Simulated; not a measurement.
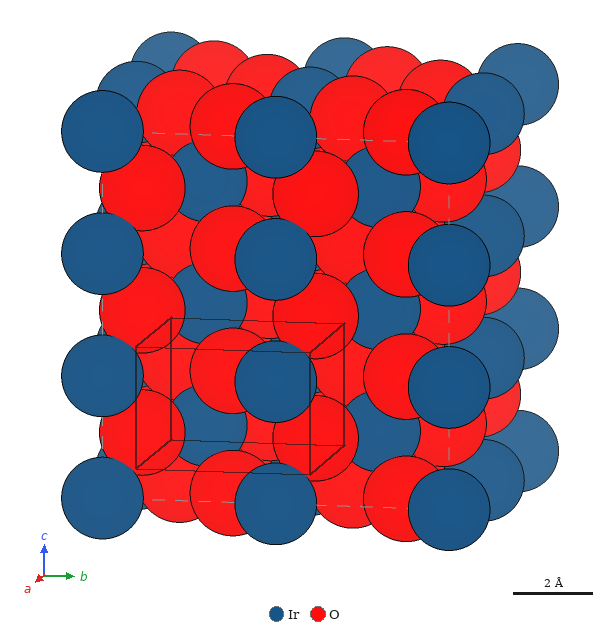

A space-filling picture of a crystal structure, seen slightly off an axis. The conventional unit cell (solid box) is repeated to 2×2×3 cells.

IrO$_{2}$, space group P4_2/mnm (No. 136), a = 4.53 Å, b = 4.53 Å, c = 3.18 Å, α = 90.00°, β = 90.00°, γ = 90.00°.

The numbers come from DFT PBE, spin-orbit coupling, plane waves, PAW, using a kinetic-energy cutoff of 420 eV, k-point mesh 6×6×10, Gaussian smearing of 0.05 eV, spinor wavefunctions.

Is the electronic structure metallic or gapped?

Answer. No gap: in this calculation bands cross the Fermi level.

State the hydrostatic pressure.

Answer. The computed pressure is 1.5 GPa (compressed: it would expand).

The initial geometry was a structure as deposited in the Crystallography Open Database. Earlier steps of the study, as a rule a relaxation of our own, may have changed the cell and positions, so they can lie some per cent off the listed ones. It was run through an electronic-structure code as a DFT input.

Cost: the PBE single point with spin-orbit coupling behind this (6 atoms in its input) took 36 s of wall time on 4 threads of Arm Neoverse V2, with a peak memory of 0.92 GiB. The host was shared with other jobs. The program was a development build.
